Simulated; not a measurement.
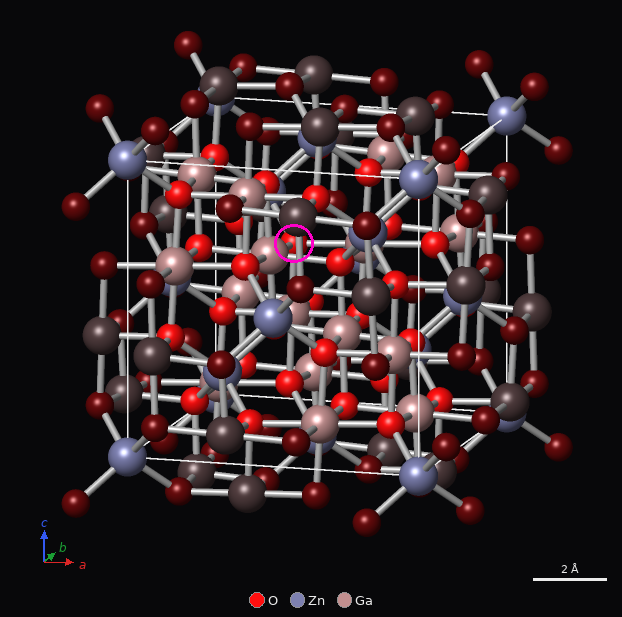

This ball-and-stick model is shown slightly off an axis. The edges of the drawn cell (a repeat of the simulation cell) are marked. Bonds that leave the box are completed with the atoms at their other ends, in fainter colours.

Bonds shown: Ga–O up to 2.44 Å, O–Zn up to 2.44 Å (cut-off distances).

The composition is ZnGa2O4.

> How many neighbours does Zn have, and of what kind?

Each Zn has four O in a tetrahedral arrangement at about 2.0 Å.

> How do the bonded atoms link up through the crystal?

The bonds build a three-dimensional framework.

Provenance: a structure listed in the Materials Project. The atoms were relaxed in a fixed cell with DFT PBEsol, scalar-relativistic, plane waves, PAW.

Time and hardware: the PBEsol relaxation behind this (14 atoms in its input) took 3.6 s of wall time on 8 threads of Arm Neoverse V2, with a peak memory of 0.68 GiB. The host was shared, and the program was a development build.
